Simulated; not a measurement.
The coordinates of a crystal:

```yaml
crystal:
  lattice:
    - [3.29325, 0.02243, -0.02243]
    - [0.02243, 3.24533, 0.01335]
    - [-0.02243, 0.01335, 3.24533]
  atoms:
    - { symbol: W, position: [0.00000, 0.00000, 0.00000] }
    - { symbol: W, position: [0.50000, 0.50000, 0.50000] }
```

**What crystal do these data define?**

The element is tungsten. Strictly the space group is C2/m (No. 12, within 0.01 Å). It is a distorted form of a body-centred cubic structure, space group Im-3m (No. 229) within 0.25 Å: body-centred cubic (W type). The cell holds two atoms. Each W has eight W in a cubic arrangement at 2.79 to 2.84 Å. Some metal-metal contacts may not be counted. The bonds build a three-dimensional framework.

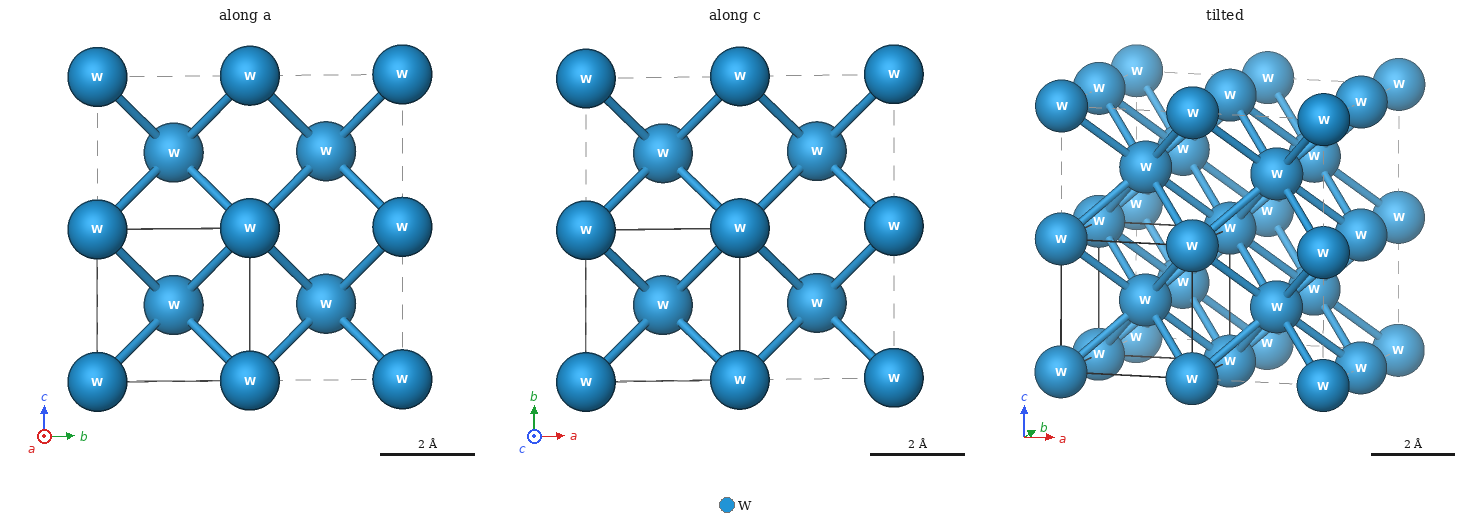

Ball-and-stick representation of a periodic structure, projected along the a axis, along the c axis and slightly off an axis. The drawing covers 2×2×2 cells, and the solid lines enclose one drawn cell (a repeat of the simulation cell).

Origin of the cell: a measured structure from the Crystallography Open Database. The cell was then strained or its atoms displaced on purpose. It was run through an electronic-structure code as a DFT input.

At this level of theory the cell isn't at rest (stretched, at -19 GPa), so its distances can differ from those at equilibrium, the more so the softer the solid.

The PBE single point behind this took 36 s of wall time on one thread (processor not recorded). The command was `dft run input.yaml --threads 1 --pin off --max-ram 1331MiB --backend cpu --events-out ev --progress --plain --runs-dir out`. The program was a development build.
